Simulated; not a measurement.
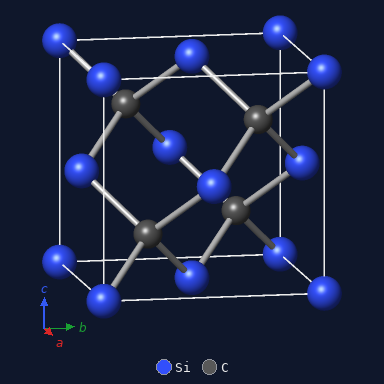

System: SiC, space group F-43m (No. 216). The picture shows the conventional cell.

Starting cell:
```cif
data_structure
_symmetry_space_group_name_H-M 'P 1'
_symmetry_Int_Tables_number 1
_cell_length_a 3.0808
_cell_length_b 3.0808
_cell_length_c 3.0808
_cell_angle_alpha 60.000
_cell_angle_beta 60.000
_cell_angle_gamma 60.000
_cell_volume 20.68
loop_
_atom_site_label
_atom_site_type_symbol
_atom_site_fract_x
_atom_site_fract_y
_atom_site_fract_z
_atom_site_occupancy
Si1 Si 0.00000 0.00000 0.00000 1
C1 C 0.25000 0.25000 0.25000 1
```

Calculation: optical phonons of an insulator on the approach to the zone centre along x, y and z with the field of polar modes, imaginary frequencies are negative; plane waves with PAW datasets. Level: PBEsol, no spin polarisation.

- wave cutoff: 420 eV
- k mesh: 10×10×10
- occupations: fixed
- pressure: 0 GPa

Predict the polar optical modes, transverse and longitudinal, approaching the zone centre along x.

The transverse (TO, twofold) lines lie at 786.5 and the longitudinal (LO) ones at 956.5 cm⁻¹, the same along x, y and z by the cubic symmetry.

| at | frequency (cm⁻¹) | degeneracy | dipole strength ((D/Å)²/amu) |
| --- | --- | --- | --- |
| x | 786.5 | 2 | 40.5 |
| x | 956.5 | 1 | 20.3 |

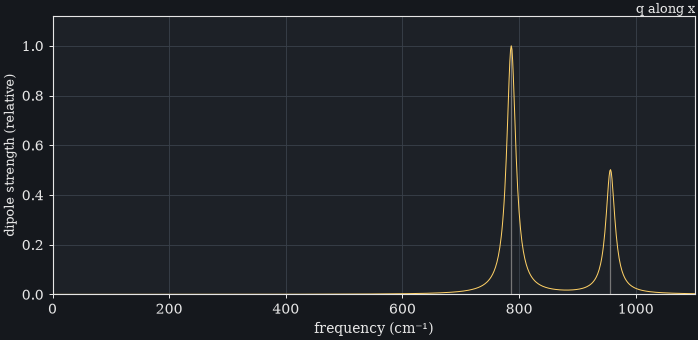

Lines are broadened by Lorentzians of 19 cm⁻¹ full width; the spectrum is scaled to its strongest line.

The PBEsol phonon run behind this took 93 s on one thread of Arm Neoverse V2, with a peak memory of 0.67 GiB. The command was `dft run input.yaml --threads 1 --pin off --max-ram 4096MiB --backend cpu --events-out ev --progress --plain --runs-dir out`. The host was shared, and the program was a development build.
